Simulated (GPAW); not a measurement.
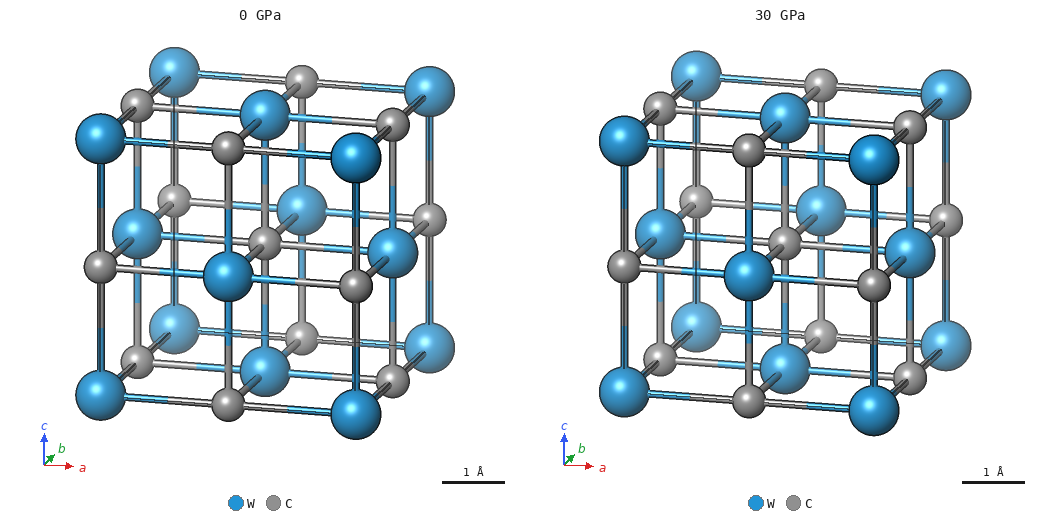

WC, rock salt (NaCl type), space group Fm-3m (No. 225), relaxed (cell and atoms) under a series of hydrostatic pressures; the conventional cell is drawn at the lowest and the highest, to one scale (sticks follow a distance rule). The start was a structure listed in the Materials Project.

Alike in all runs: GPAW 26.7.0; functional PBEsol; potentials PAW data sets generated in the run's folder for this functional; cutoff 800 eV; k mesh 10 × 10 × 10 on the run's cell of 2 atoms; occupations fermi-dirac, width 0.05 eV; no spin polarisation; no spin-orbit coupling.

| pressure (GPa) | volume (Å³/atom) | a (Å) |
| --- | --- | --- |
| 0.2 | 10.233 | 4.342 |
| 2.3 | 10.180 | 4.335 |
| 5.0 | ? | ? |
| 10.0 | 9.994 | 4.308 |
| 20.0 | 9.776 | 4.277 |
| 29.9 | 9.581 | 4.248 |

What equation of state do the given rows imply, and what volume does it predict for the missing row?

The fit gives V0 = 10.24 Å³/atom, B0 = 392 GPa and B0′ = 4.3, which puts the volume at 5.0 GPa at 10.11 Å³/atom. The run gave volume 10.112 Å³/atom; a 4.325 Å.

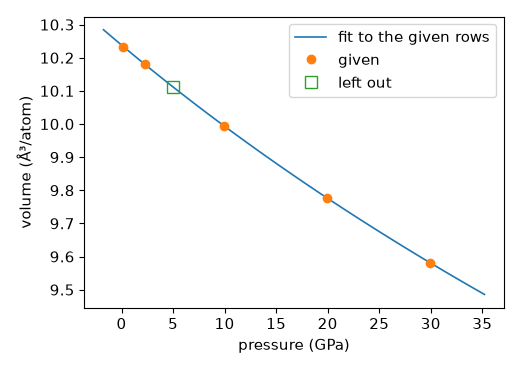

Volume against pressure, with the fit. The structure was kept in its own symmetry, so a change to another phase within this range wouldn't be seen.

Caveat: the grids may change between steps; spin-orbit coupling is left out, which matters for W, if less for volumes and forces than for levels.

Timing: 6 timed runs behind this (PBEsol cell relaxation; inputs of 2 atoms) needed 59 to 71 s of wall time each (median 65 s), on one thread of Arm Neoverse V1. The hosts were shared, so the times are rough.
